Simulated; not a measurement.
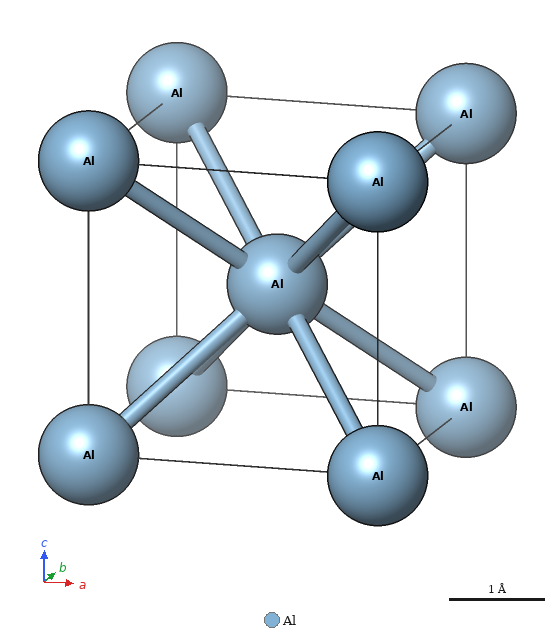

This is a symmetric starting cell of Al. Style: ball-and-stick. Shown: the conventional cell (2 times the calculation's cell), slightly off an axis. Lengths and directions refer to the drawn axes.

Theory: DFT PBEsol, scalar-relativistic, plane waves, PAW. Set-up: plane-wave cutoff 420 eV; k-point mesh 18 × 18 × 18; occupations gaussian; smearing width 0.1 eV; no spin polarisation.

Change: All lengths are scaled by +1.4 % (volume +4.4 %), the atoms keeping their fractional coordinates. No relaxation follows. The starting cell wasn't computed here and needn't be at equilibrium, so the pressure needn't be due to the change alone.

### Predict the response.

The pressure is −1.0 GPa (not all of it need come from the change, since the unchanged cell can be under pressure at this level too). All forces vanish by symmetry. Among the bonded contacts that change: Al–Al 2.756 → 2.795 Å. The space group stays Im-3m (No. 229).

The changed structure in the same view:

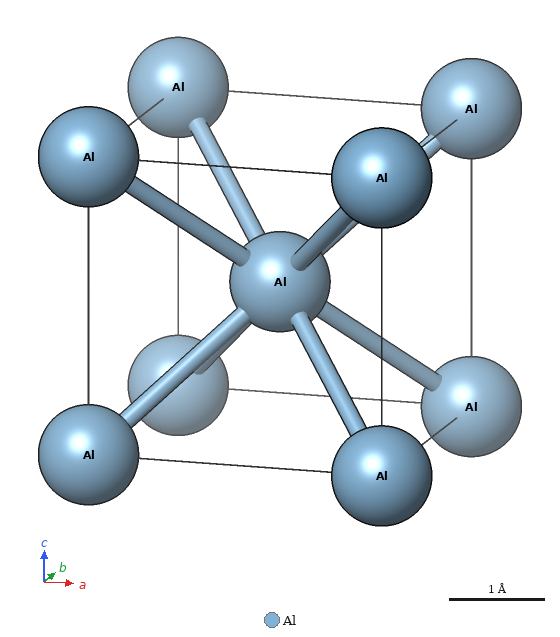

The PBEsol single point behind this needed 1.5 s (wall time) on one thread (processor not recorded). Command: `dft run input.yaml --threads 1 --pin off --max-ram 1331MiB --backend cpu --events-out ev --progress --plain --runs-dir out`. The program was a development build.
